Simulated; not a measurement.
System: a (100) slab cut from SnO (P4/nmm), ended by SnO planes, 12 atoms in the cell. Starting structure of the relaxation:

```yaml
crystal:
  lattice:
    - [3.86817, 0.00000, 0.00000]
    - [0.00000, 5.06728, 0.00000]
    - [0.00000, 0.00000, 24.67043]
  atoms:
    - { symbol: Sn, position: [0.00000, 0.22874, 0.30401] }
    - { symbol: O, position: [0.50000, 0.00000, 0.30401] }
    - { symbol: Sn, position: [0.50000, 0.77126, 0.38240] }
    - { symbol: O, position: [0.00000, 0.00000, 0.38240] }
    - { symbol: Sn, position: [0.00000, 0.22874, 0.46080] }
    - { symbol: O, position: [0.50000, 0.00000, 0.46080] }
    - { symbol: Sn, position: [0.50000, 0.77126, 0.53920] }
    - { symbol: O, position: [0.00000, 0.00000, 0.53920] }
    - { symbol: Sn, position: [0.00000, 0.22874, 0.61760] }
    - { symbol: O, position: [0.50000, 0.00000, 0.61760] }
    - { symbol: Sn, position: [0.50000, 0.77126, 0.69599] }
    - { symbol: O, position: [0.00000, 0.00000, 0.69599] }
```

Level of theory: DFT PBE, scalar-relativistic, plane waves, PAW, no spin polarisation, 9×7×1 k mesh, 420 eV cutoff, Gaussian smearing of 0.05 eV.

What does the potential across the slab give for the band edges against vacuum?

From the vacuum level at the right face the ionisation potential is 4.31 eV and the electron affinity 3.43 eV; the left face gives the same. The slab's gap, their difference before rounding, is 0.88 eV. The two vacuum levels agree, so the slab has no net dipole along its normal. The outermost atoms are 9.5 Å apart, which leaves 15.1 Å of vacuum in a cell 24.7 Å high.

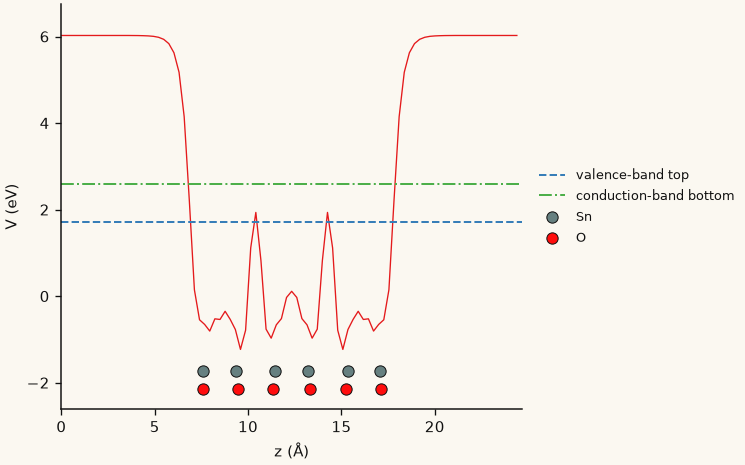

Plane-averaged electrostatic potential energy of an electron across the slab; circles at the bottom mark the heights of the atoms (positions after relaxation).

Timing: the PBE relaxation behind this (12 atoms in its input) took 20 min of wall time on one thread of Arm Neoverse N1, with a peak memory of 0.89 GiB. Command: `dft run input.yaml --threads 1 --pin off --max-ram 2560MiB --backend cpu --events-out ev --progress --plain --runs-dir out`. The host was shared, so the time is rough. The program was a development build.
